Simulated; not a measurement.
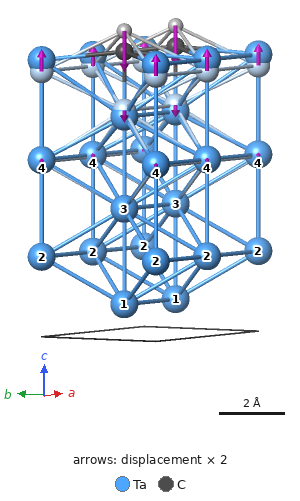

A constrained relaxation of a slab of composition Ta$_{6}$C (cut from the Fm-3m phase). The starting structure is drawn faded, the final one solid; purple arrows show the displacements, magnified 2 times.

A ball-and-stick model of the 2 × 1 repeat of the cell, outlined in the plane, without the vacuum, seen from a free direction.

Case: C put over a Ta atom of a lower plane. The slab is the (1 1 0) face of Ta with C on it. 3 atoms are held fixed.

Theory: DFT PBEsol, scalar-relativistic, plane waves, PAW.

Input
```yaml
crystal:
  lattice:
    - [2.9525883342, 0.0, 0.0]
    - [0.0, 4.1755904664, 0.0]
    - [0.0, 0.0, 26.3814708356]
  atoms:
    - { symbol: Ta, position: [0.5, 0.5, 0.3221958341] }
    - { symbol: Ta, position: [0.0, 0.0, 0.3781553435] }
    - { symbol: Ta, position: [0.5, 0.5, 0.434114853] }
    - { symbol: Ta, position: [0.0, 0.0, 0.4894831953] }
    - { symbol: Ta, position: [0.5, 0.5, 0.5494072446] }
    - { symbol: Ta, position: [0.0, 0.0, 0.5956583961] }
    - { symbol: C, position: [0.5, 0.5, 0.6426610824] }
basis:
  ecutwfc: 420
kpoints:
  mp_grid: { grid: [10, 7, 1] }
hamiltonian:
  xc: pbesol
scf:
  occupations: { method: gaussian, width: 0.1 }
output:
  forces: true
  eigenvalues: true
  write_density: true
  write_potential: true
  elf: true
  volumetric_format: npy
relax:
  adjacent_minimum: "off"
  f_tol: 0.03
  max_steps: 70
  constraints: [{ sites: [0, 1, 2] }]
efield:
  axis: 3
  dipole_correction: true
  ramp_width: 0.04
```

Run as
```bash
dft run input.yaml --threads 1 --pin off --max-ram 2560MiB --backend cpu --events-out ev --progress --plain --runs-dir out
```

**Which element moves most?**

Carbon: up to 0.64 Å, against 0.35 Å for tantalum.

**What happened in the run?**

The energy falls by 2.416 eV per cell of the calculation in 6 geometry steps. The largest force component left free by the constraints goes from 4.1 to 0.0009 eV/Å. C7 moves most: 0.64 Å along the normal (−c). By element the largest moves are C 0.64 Å, Ta 0.35 Å. The cell doesn't change. Some distances before and after: Ta5–C7 2.460 → 2.017 Å, Ta4–Ta6 2.801 → 3.090 Å, Ta6–C7 2.842 → 2.570 Å, Ta5–Ta6 2.833 → 3.103 Å. Among the angles between lasting bonds that change: Ta6–C7–Ta6 128.3° → 168.5°, Ta5–C7–Ta6 64.1° → 84.2°, Ta6–C7–Ta6 94.6° → 108.7°.

Limits of the set-up: the periodic images lie only 3.0 Å apart, so the values are limited by the cell's size.

The PBEsol relaxation behind this (7 atoms in its input) took 4.9 min of wall time on one thread of Intel Xeon Platinum 8259CL (Skylake/Cascade Lake), with a peak memory of 0.68 GiB. The host was shared, so the time is rough. The program was a development build.
